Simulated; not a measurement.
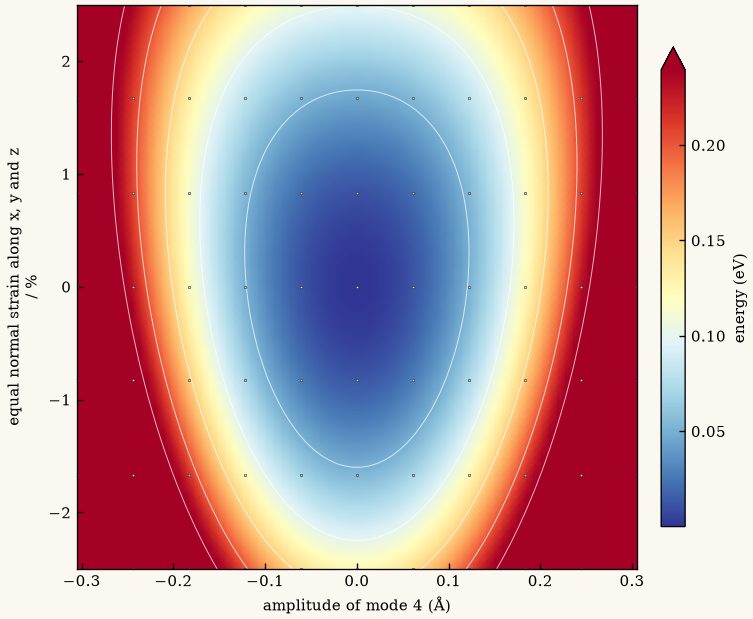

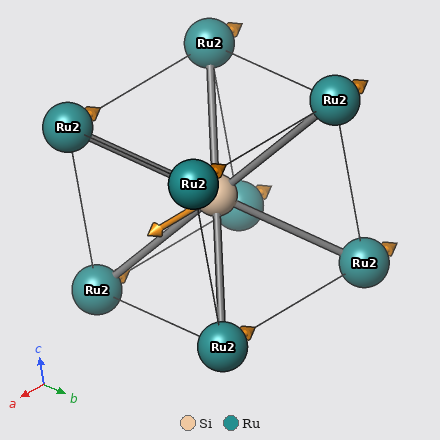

Energy landscape of SiRu (Pm-3m, No. 221; 2 atoms in the cell). The energy is mapped over a normal mode and a strain (zone-centre modes of the 2-atom cell of this scan) (x, y and z along the cube axes). Coordinates scanned: (1) amplitude of mode 4 (221 cm⁻¹), largest displacement in the unstrained cell; (2) equal normal strain along x, y and z. Nothing is relaxed (the pattern is fixed in fractional coordinates). The grid has 11 × 7 points; 42 points were computed and 35 follow by symmetry. Points are written as (first, second). All energies are given in eV per cell relative to the lowest grid point. These are results of DFT PBE, scalar-relativistic, plane waves, PAW, not measurements. Settings: cutoff 420 eV, k-mesh 16×16×16, gaussian smearing 0.15 eV, no spin polarisation.

The picture shows a smooth colour map with a few white contour lines, dots at the grid points, one colour for all values above the top of the scale. Between grid points the surface is interpolated. The second picture is the structure at the lowest point

**Where are the wells?**

The lowest grid point is at (0.000 Å, 0.00 %). No other kind of well shows on this grid. The highest grid point, (−0.305 Å, −2.50 %), lies 0.671 eV above the lowest.

Grid values (eV):

| second ↓, first → | −0.305 | −0.244 | −0.183 | −0.122 | −0.061 | 0.000 | 0.061 | 0.122 | 0.183 | 0.244 | 0.305 |
| --- | --- | --- | --- | --- | --- | --- | --- | --- | --- | --- | --- |
| 2.50 | 0.335 | 0.238 | 0.171 | 0.129 | 0.107 | 0.101 | 0.107 | 0.129 | 0.171 | 0.238 | 0.335 |
| 1.67 | 0.326 | 0.212 | 0.132 | 0.081 | 0.054 | 0.046 | 0.054 | 0.081 | 0.132 | 0.212 | 0.326 |
| 0.83 | 0.339 | 0.208 | 0.115 | 0.055 | 0.022 | 0.011 | 0.022 | 0.055 | 0.115 | 0.208 | 0.339 |
| 0.00 | 0.378 | 0.229 | 0.122 | 0.051 | 0.012 | 0.000 | 0.012 | 0.051 | 0.122 | 0.229 | 0.378 |
| −0.83 | 0.444 | 0.277 | 0.155 | 0.073 | 0.028 | 0.013 | 0.028 | 0.073 | 0.155 | 0.277 | 0.444 |
| −1.67 | 0.542 | 0.354 | 0.216 | 0.123 | 0.071 | 0.054 | 0.071 | 0.123 | 0.216 | 0.354 | 0.542 |
| −2.50 | 0.671 | 0.463 | 0.308 | 0.204 | 0.144 | 0.125 | 0.144 | 0.204 | 0.308 | 0.463 | 0.671 |

The input of one point:

```yaml
crystal:
  lattice:
    - [2.9359697289, 0.0, 0.0]
    - [0.0, 2.9359697289, 0.0]
    - [0.0, 0.0, 2.9359697289]
  atoms:
    - { symbol: Si, position: [0.5, 0.5, 0.5] }
    - { symbol: Ru, position: [0.0, 0.0, 0.0] }
basis:
  ecutwfc: 420
kpoints:
  mp_grid: { grid: [16, 16, 16] }
hamiltonian:
  xc: pbe
scf:
  occupations: { method: gaussian, width: 0.15 }
output:
  forces: true
  stress: true
  eigenvalues: true
```

Each point was launched as `dft run input.yaml --threads 1 --pin off --max-ram 2048MiB --backend cpu --events-out ev --progress --plain --runs-dir out`. The whole map (42 points run) took 7.4 min on 1 thread of Arm Neoverse V1, on a shared host.
